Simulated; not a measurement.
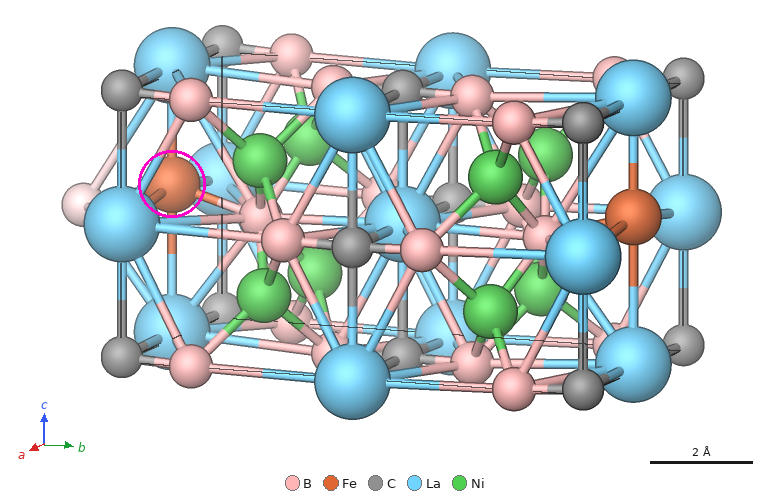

We look at a ball-and-stick model of the crystal slightly off an axis. One conventional unit cell is framed, with atoms on its boundary repeated. The neighbours of the ringed atom that lie outside the box are added in fainter colours.

Unit-cell dimensions: a = 5.340 Å, b = 9.794 Å, c = 5.340 Å, α = 90.00°, β = 90.00°, γ = 90.00°.

Connected in the drawing: B–C up to 1.86 Å, B–Fe up to 2.81 Å, B–La up to 3.78 Å, B–Ni up to 2.65 Å, C–La up to 3.36 Å, Fe–La up to 3.05 Å (cut-off distances).

The composition is La4FeNi8B8C3.

What surrounds each Ni atom?

Answer. Each Ni has four B at about 2.0 to 2.1 Å. Some metal-metal contacts may not be counted.

What is the topology of the bonding, in broad terms?

Answer. The bonds build a three-dimensional framework.

The initial geometry was a structure listed in the Materials Project, repeated into a supercell with a point defect put in. The atoms were relaxed in a fixed cell with DFT r2SCAN, scalar-relativistic, plane waves, PAW.

Cost: the r2SCAN relaxation behind this (24 atoms in its input) needed 20 min (wall time) on 8 threads of AMD EPYC 7R43 (Zen 3), with a peak memory of 3.6 GiB. The host was shared, so the time is rough. The program was a development build.
